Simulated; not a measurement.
# Cu: one change and its effect

System: Cu (Pmmn, 8 atoms in the cell).
Method of run A: DFT PBE, scalar-relativistic, plane waves, PAW, no spin polarisation.

The structure derives from a Materials Project entry. Text and figures count atoms from 1; the logs count them from 0 in places.

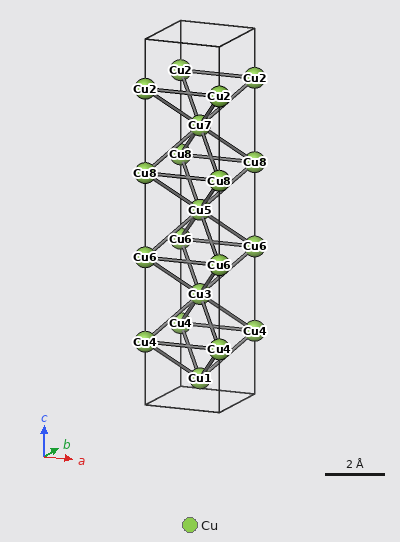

Fig. 1: The structure as given in the input (ball-and-stick view of the cell of the calculation, seen at an oblique angle; atoms are numbered from 1 in the order of the input).

## The input, run A
```yaml
crystal:
  lattice:
    - [0.0, 0.0, -2.7591133678]
    - [-2.9510604865, 0.0, 0.0]
    - [0.0, 12.8042419459, 0.0]
  atoms:
    - { symbol: Cu, position: [0.5, 0.5, 0.0576188051] }
    - { symbol: Cu, position: [0.0, 0.0, 0.8642820771] }
    - { symbol: Cu, position: [0.5, 0.5, 0.2880940257] }
    - { symbol: Cu, position: [0.0, 0.0, 0.1728564154] }
    - { symbol: Cu, position: [0.5, 0.5, 0.5185692462] }
    - { symbol: Cu, position: [0.0, 0.0, 0.403331636] }
    - { symbol: Cu, position: [0.5, 0.5, 0.7490444668] }
    - { symbol: Cu, position: [0.0, 0.0, 0.6338068565] }
basis:
  ecutwfc: 420
kpoints:
  mp_grid: { grid: [21, 20, 5] }
hamiltonian:
  xc: pbe
scf:
  occupations: { method: gaussian, width: 0.15 }
output:
  forces: true
  stress: true
  eigenvalues: true
```

Command:
```bash
dft run input.yaml --threads 2 --pin off --max-ram 5120MiB --backend cpu --events-out ev --progress --plain --runs-dir out
```

Hardware: 2 threads of AMD EPYC (Zen 5), 32 GiB of memory available, shared host.

## Output, shortened to warnings, some set-up lines, iterations and results (run A)
```
Basis set: ecut = 420 eV, 2031 PW (Γ), exchange–correlation on 40×40×180 points (8 copies of the dense FFT grid, shifted against one another)
Symmetry: 8 space group operations
k-points: 363 of 2100
Initial density: superposition of atomic densities (neutral atoms: chi_scale 0, normalization atom), corrected by the library's trained network
[...]
SCF iter   1: F=—  HF=-53000.350561 eV  |F-HF|=—  |Δ(HF+E_count)|=         —  Δρ=1.20e-3  dr2=1.09e-2  ethr=1.77e-3  ⟨swp⟩=4.7  Hψ=102030  notcnv=0  defer=1107
SCF iter   2: F=—  HF=-53000.350794 eV  |F-HF|=—  |Δ(HF+E_count)|=   2.33e-4  Δρ=6.88e-4  dr2=6.20e-3  ethr=7.15e-6  ⟨swp⟩=1.9  Hψ=51294  notcnv=0  defer=1122
SCF iter   3: F=—  HF=-53000.350747 eV  |F-HF|=—  |Δ(HF+E_count)|=   4.74e-5  Δρ=7.04e-4  dr2=2.02e-3  ethr=4.08e-6  ⟨swp⟩=1.0  Hψ=30072  notcnv=0  defer=1122
SCF iter   4: F=—  HF=-53000.350588 eV  |F-HF|=—  |Δ(HF+E_count)|=   1.59e-4  Δρ=2.26e-4  dr2=9.58e-5  ethr=1.33e-6  ⟨swp⟩=1.0  Hψ=30072  notcnv=0  defer=1122
SCF iter   5: F=—  HF=-53000.350568 eV  |F-HF|=—  |Δ(HF+E_count)|=   2.01e-5  Δρ=7.19e-5  dr2=3.24e-5  ethr=6.30e-8  ⟨swp⟩=2.2  Hψ=43778  notcnv=0  defer=1122
SCF iter   6: F=—  HF=-53000.350566 eV  |F-HF|=—  |Δ(HF+E_count)|=   1.93e-6  Δρ=2.02e-5  dr2=5.81e-7  ethr=2.13e-8  ⟨swp⟩=1.0  Hψ=30072  notcnv=0  defer=1122
SCF iter   7: F=—  HF=-53000.350566 eV  |F-HF|=—  |Δ(HF+E_count)|=   2.00e-7  Δρ=1.47e-5  dr2=2.90e-7  ethr=6.58e-11  ⟨swp⟩=8.7  Hψ=155726  notcnv=0
SCF iter   8: F=—  HF=-53000.350566 eV  |F-HF|=—  |Δ(HF+E_count)|=   8.63e-9  Δρ=1.42e-5  dr2=1.50e-7  ethr=1.91e-10  ⟨swp⟩=2.0  Hψ=45375  notcnv=0
SCF iter   9: F=-53000.350566 eV  HF=-53000.350566 eV  |F-HF|=2.43e-9  |Δ(HF+E_count)|=   3.33e-8  Δρ=1.65e-6  dr2=4.98e-9  ethr=6.58e-11  ⟨swp⟩=4.0  Hψ=101006  notcnv=0
SCF 1 converged in 9 iterations: F = -53000.350566 eV  dr2 = 4.98e-9
SCF converged after 9 iterations
Free energy (F): -53000.350566 eV
Harris-Foulkes:  -53000.350566 eV  (|F-HF|=2.43e-9)
Internal energy: -53000.321223 eV  (E = F + TS)
E sigma→0 (E₀):  -53000.335894 eV
Entropy (-TS):   -0.029343 eV (-3.668 meV/atom)
Fermi energy:    14.781710 eV
--- Per-component energies (eV) ---
  E_band       = -3150.811682
  E_kinetic    = 2394.819892
  E_local      = -36758.534868  (includes V_loc(G=0)·N_el)
  E_nonlocal   = 3129.212030
  E_hartree    = 16317.609633
  E_xc         = -711.715846
  E_vxc        = -918.089782  (∫ρ·V_xc dr)
  E_paw        = -13313.089370  (= ΣΔE_a)
  E_vpaw       = -3633.442423  (= ΣTr[D̂ρ^β])
  E_aug_tail   = 0.002516  (compensation charges beyond the density's cutoff)
  E_ewald      = -24058.625209
  E_smearing   = -0.029343  (= −TS)
  E_closure    = 0.000000  (closes the sum)
  Σ components = -53000.350566   (vs F -53000.350566, Δ=0.00e0)
--- Forces (eV/Å), atoms counted from 1 ---
  atom   1  Cu     0.00000000    -0.79457540    -0.00000000
  atom   2  Cu     0.00000000     0.79457540     0.00000000
  atom   3  Cu     0.00000000    -0.00253995    -0.00000000
  atom   4  Cu     0.00000000    -0.08726822    -0.00000000
  atom   5  Cu     0.00000000     0.00920855     0.00000000
  atom   6  Cu     0.00000000    -0.00920855    -0.00000000
  atom   7  Cu     0.00000000     0.08726822     0.00000000
  atom   8  Cu     0.00000000     0.00253995     0.00000000
  max |Σ_I F_I| component: 1.16e-16 eV/Å
--- Stress (GPa, compression-positive) ---
       -3.985704      -0.000000      -0.000000
       -0.000000      -3.640018      -0.000000
       -0.000000      -0.000000      -3.912698
  P = ⅓ Tr σ = -3.8461 GPa (-38.461 kbar)
```

The input of run B differs as follows (lines with − go, lines with + come):
```diff
-  mp_grid: { grid: [21, 20, 5] }
+  mp_grid: { grid: [17, 16, 4] }
```

Predict how the results change.

The free energy of run B is 0.31 meV per atom lower, which measures how much it depends on this numerical setting. The number of SCF iterations is the same. The irreducible k-points go from 363 to 243. On the same kind of shared host run B took about 0.69 times as long.

## Output, shortened to warnings, some set-up lines, iterations and results (run B)
```
Basis set: ecut = 420 eV, 2031 PW (Γ), exchange–correlation on 40×40×180 points (8 copies of the dense FFT grid, shifted against one another)
Symmetry: 8 space group operations
k-points: 243 of 1088
Initial density: superposition of atomic densities (neutral atoms: chi_scale 0, normalization atom), corrected by the library's trained network
[...]
SCF iter   1: F=—  HF=-53000.352978 eV  |F-HF|=—  |Δ(HF+E_count)|=         —  Δρ=1.15e-3  dr2=9.62e-3  ethr=1.77e-3  ⟨swp⟩=4.8  Hψ=68450  notcnv=0  defer=734
SCF iter   2: F=—  HF=-53000.353239 eV  |F-HF|=—  |Δ(HF+E_count)|=   2.61e-4  Δρ=6.69e-4  dr2=5.50e-3  ethr=6.33e-6  ⟨swp⟩=1.9  Hψ=34368  notcnv=0  defer=745
SCF iter   3: F=—  HF=-53000.353216 eV  |F-HF|=—  |Δ(HF+E_count)|=   2.37e-5  Δρ=6.46e-4  dr2=1.76e-3  ethr=3.62e-6  ⟨swp⟩=1.0  Hψ=20145  notcnv=0  defer=745
SCF iter   4: F=—  HF=-53000.353083 eV  |F-HF|=—  |Δ(HF+E_count)|=   1.32e-4  Δρ=2.18e-4  dr2=9.52e-5  ethr=1.16e-6  ⟨swp⟩=1.0  Hψ=20144  notcnv=0  defer=745
SCF iter   5: F=—  HF=-53000.353055 eV  |F-HF|=—  |Δ(HF+E_count)|=   2.80e-5  Δρ=7.34e-5  dr2=3.20e-5  ethr=6.27e-8  ⟨swp⟩=2.1  Hψ=27852  notcnv=0  defer=745
SCF iter   6: F=—  HF=-53000.353054 eV  |F-HF|=—  |Δ(HF+E_count)|=   1.46e-6  Δρ=1.94e-5  dr2=5.14e-7  ethr=2.11e-8  ⟨swp⟩=1.0  Hψ=20141  notcnv=0  defer=745
SCF iter   7: F=—  HF=-53000.353054 eV  |F-HF|=—  |Δ(HF+E_count)|=   1.69e-7  Δρ=1.36e-5  dr2=2.74e-7  ethr=6.58e-11  ⟨swp⟩=8.8  Hψ=103918  notcnv=0
SCF iter   8: F=—  HF=-53000.353054 eV  |F-HF|=—  |Δ(HF+E_count)|=   9.24e-9  Δρ=1.25e-5  dr2=1.20e-7  ethr=1.81e-10  ⟨swp⟩=2.0  Hψ=30318  notcnv=0
SCF iter   9: F=-53000.353054 eV  HF=-53000.353054 eV  |F-HF|=4.69e-9  |Δ(HF+E_count)|=   2.69e-8  Δρ=1.61e-6  dr2=7.31e-9  ethr=6.58e-11  ⟨swp⟩=3.9  Hψ=66152  notcnv=0
SCF 1 converged in 9 iterations: F = -53000.353054 eV  dr2 = 7.31e-9
SCF converged after 9 iterations
Free energy (F): -53000.353054 eV
Harris-Foulkes:  -53000.353054 eV  (|F-HF|=4.69e-9)
Internal energy: -53000.325289 eV  (E = F + TS)
E sigma→0 (E₀):  -53000.339172 eV
Entropy (-TS):   -0.027765 eV (-3.471 meV/atom)
Fermi energy:    14.786046 eV
--- Per-component energies (eV) ---
  E_band       = -3150.666221
  E_kinetic    = 2394.832106
  E_local      = -36758.759290  (includes V_loc(G=0)·N_el)
  E_nonlocal   = 3129.277563
  E_hartree    = 16317.806931
  E_xc         = -711.712225
  E_vxc        = -918.084926  (∫ρ·V_xc dr)
  E_paw        = -13313.147682  (= ΣΔE_a)
  E_vpaw       = -3633.551454  (= ΣTr[D̂ρ^β])
  E_aug_tail   = 0.002516  (compensation charges beyond the density's cutoff)
  E_ewald      = -24058.625209
  E_smearing   = -0.027765  (= −TS)
  E_closure    = 0.000000  (closes the sum)
  Σ components = -53000.353054   (vs F -53000.353054, Δ=0.00e0)
--- Forces (eV/Å), atoms counted from 1 ---
  atom   1  Cu     0.00000000    -0.79232353    -0.00000000
  atom   2  Cu     0.00000000     0.79232353     0.00000000
  atom   3  Cu     0.00000000    -0.00981170    -0.00000000
  atom   4  Cu     0.00000000    -0.08279782    -0.00000000
  atom   5  Cu     0.00000000     0.01342401     0.00000000
  atom   6  Cu     0.00000000    -0.01342401    -0.00000000
  atom   7  Cu     0.00000000     0.08279782     0.00000000
  atom   8  Cu     0.00000000     0.00981170     0.00000000
  max |Σ_I F_I| component: 2.05e-16 eV/Å
--- Stress (GPa, compression-positive) ---
       -4.152825      -0.000000      -0.000000
       -0.000000      -3.634770      -0.000000
       -0.000000      -0.000000      -3.743396
  P = ⅓ Tr σ = -3.8437 GPa (-38.437 kbar)
```

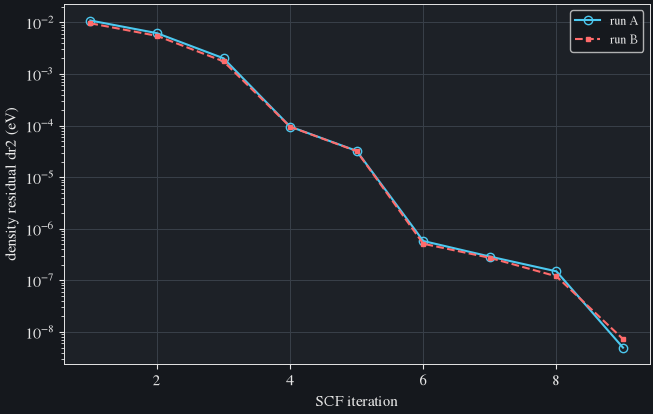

Fig. 2: Convergence of the two runs: density residual dr2 against the SCF iteration. Run A takes 9 iterations in all, and run B takes 9.

## The two runs side by side

```tsv
quantity	run A	run B
outcome	converged	converged
free energy per atom (eV)	−6625.0438	−6625.0441
energy per atom, smearing taken to zero (eV)	−6625.0420	−6625.0424
gap on the mesh (eV)	0.00	0.00
pressure (GPa)	−3.85	−3.84
largest force (eV/Å)	0.795	0.792
SCF iterations	9	9
irreducible k-points	363	243
plane waves at Γ	2031	2031
wall time (shared host)	28 s	19 s
```

For run B: These settings are looser than, or depart from, a standard set-up, so the numbers are not reference values for this system.
